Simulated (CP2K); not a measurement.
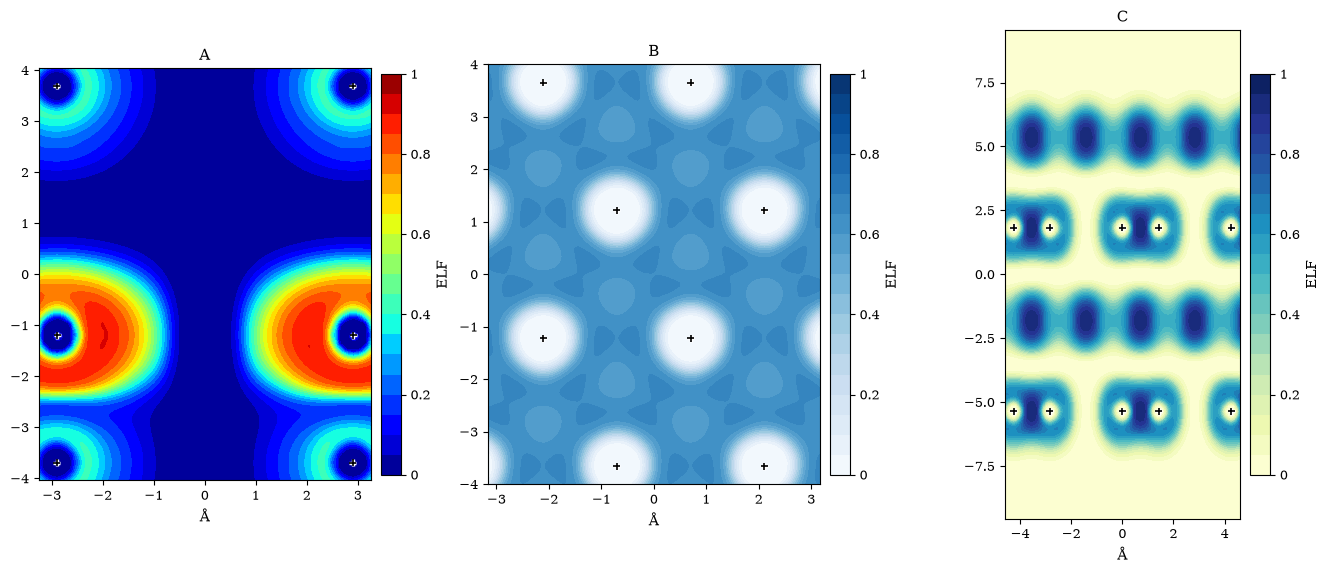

The electron localisation function of 3 systems, each on a plane through atoms (crosses mark nuclei in the plane).

The calculation used CP2K 2026.2, Kohn-Sham DFT of a periodic cell, PBE, GTH-PBE with UZH-TZVP basis.

System 1: CdS, the (110) plane of the conventional cell. Space group P1; a structure from a database of computed crystals, not necessarily the ambient phase; changed on purpose from its base cell (atoms moved at random by about 0.05 A); not relaxed (largest force 0.4 eV/Å).

```
CELL_PARAMETERS angstrom
4.26117 0.00000 0.00000
-2.13058 -3.69028 0.00000
0.00000 0.00000 -5.80417
ATOMIC_POSITIONS crystal
Cd 0.00436 0.00759 0.56594
S 0.33647 0.66272 0.56808
```

System 2: C (slab), the (110) plane of the calculation cell, a cut from vacuum to vacuum. 

```
C
1.0
     2.45610    0.00000    0.00000
    -1.22805    2.12706    0.00000
     0.00000    0.00000   25.71489
C
8
Direct
  0.08338 0.16676 0.29166
  0.41662 0.83324 0.29166
  0.58338 0.16676 0.42939
  0.91662 0.83324 0.42939
  0.08338 0.16676 0.57061
  0.41662 0.83324 0.57061
  0.58338 0.16676 0.70834
  0.91662 0.83324 0.70834
```

System 3: Al, the (001) plane of the conventional cell. Space group P-1; a structure from a database of computed crystals, not necessarily the ambient phase; changed on purpose from its base cell (atoms moved at random by about 0.05 A).

```
Al
1.0
     1.40623   -2.43566    0.00000
    -2.81246    0.00000    0.00000
     0.00000    0.00000   -4.86685
Al
2
Direct
  0.34608 0.67769 0.75389
  0.65392 0.32231 0.24611
```

**Which map belongs to which system?**

Panel A is system 1, CdS: the plane holds Cd and S. Panel B is system 3, Al: the plane holds Al. Al–Al (2.81 Å): the ELF peaks at about 0.65 between the atoms. Panel C is system 2, C: the plane holds C. C–C (1.42 Å): the ELF peaks at about 0.95 between the atoms, as expected for a covalent bond.

Cost: 3 timed runs behind this took 32 s to 2.4 min of wall time each, on 1 to 2 threads or MPI ranks of various Arm Neoverse and Intel Xeon processors. Launch command of the longest: `OMP_NUM_THREADS=1 cp2k.psmp -i al_scf.inp -o al_scf.out`. The hosts were shared with other jobs, which can slow a run.
